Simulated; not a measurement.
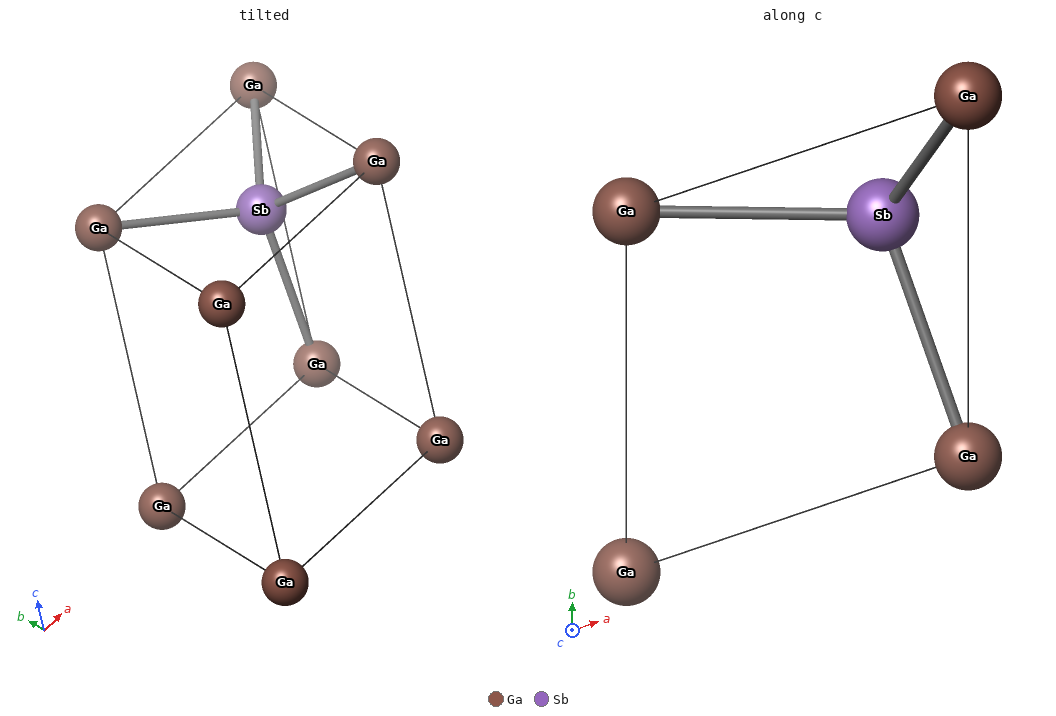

Ball-and-stick drawing of the structure, looking slightly off an axis and along the c axis. The frame is the simulation cell; atoms at its boundary are shown with their periodic copies.

The input file of the run:
```yaml
crystal:
  lattice:
    - [0.0, 3.059, 3.059]
    - [3.15077, 0.0, 3.059]
    - [3.15077, 3.059, 0.0]
  atoms:
    - { symbol: Ga, position: [0.0, 0.0, 0.0] }
    - { symbol: Sb, position: [0.75, 0.75, 0.75] }
basis:
  ecutwfc: 500
kpoints:
  mp_grid: { grid: [10, 10, 10] }
hamiltonian:
  xc: r2scan
scf:
  occupations: { method: gaussian, width: 0.05 }
output:
  forces: true
  stress: true
  eigenvalues: true
```
Run as:
```sh
dft run input.yaml --threads 1 --pin off --max-ram 2560MiB --backend cpu --events-out ev --progress --plain --runs-dir out
```

Theory: DFT r2SCAN, scalar-relativistic, plane waves, PAW. Numerical settings: a 500 eV plane-wave basis, a 10×10×10 sampling of the Brillouin zone, Gaussian smearing of 0.05 eV, no spin polarisation.

Metal or not?

Answer. A semiconductor at this level, with a gap of 0.18 eV on the k-mesh (the true edges may lie between mesh points, so the gap can be somewhat smaller).

Give the pressure and its sign.

Answer. The computed pressure is -1.1 GPa (stretched: it would shrink). The stress isn't hydrostatic: its largest component is 2.2 GPa in size.

Source of the structure: a structure as deposited in the Crystallography Open Database. The cell was then strained or its atoms displaced on purpose. It was run through an electronic-structure code as a DFT input.

The r2SCAN single point behind this (2 atoms in its input) needed 34 s on one thread of Intel Xeon at 2.5 GHz (Skylake/Cascade Lake), with a peak memory of 0.62 GiB. The host was shared with other jobs. The program was a development build.
